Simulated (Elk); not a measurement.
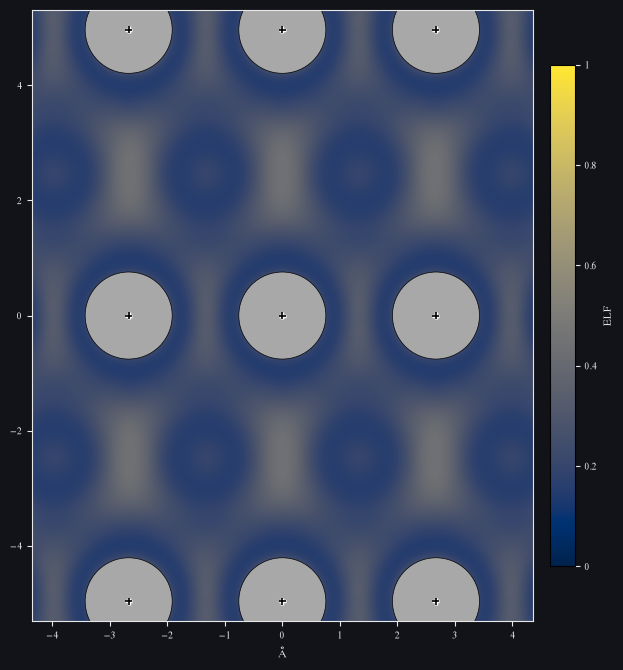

The ELF on a plane through atoms (crosses mark nuclei in the plane; grey discs cover the cores).

Level of theory: Kohn-Sham DFT of a periodic cell, PBEsol, APW+lo converged in Elk.

Candidates:
A. AlAu, a = 3.22 Å, b = 3.22 Å, c = 3.22 Å, α = 90.00°, β = 90.00°, γ = 90.00°. Space group Pm-3m; a cell that goes back to a database of computed crystals (as listed there, or changed since), not necessarily the ambient phase.
B. Zn, a = 2.67 Å, b = 2.67 Å, c = 4.97 Å, α = 90.00°, β = 90.00°, γ = 120.00°. Space group P6₃/mmc.
C. Ge, a = 4.00 Å, b = 4.00 Å, c = 6.60 Å, α = 90.00°, β = 90.00°, γ = 120.00°. Space group P6₃/mmc; a cell that goes back to a database of computed crystals (as listed there, or changed since), not necessarily the ambient phase.

> Which candidate gave the map?

Candidate B: Zn on the (100) plane of the conventional cell, which holds Zn. Zn–Zn (2.67 Å): the ELF is about 0.35 at the midpoint (no localised pair shows between them).

Timing: 3 timed runs behind this (PBEsol single point; inputs of 2 to 4 atoms) took 42 s to 5 min of wall time each, on 2 to 4 threads of Arm Neoverse V2 or Intel Xeon at 2.5 GHz (Skylake/Cascade Lake). Launch command of the longest: `OMP_NUM_THREADS=4 elk`. The hosts were shared with other jobs.
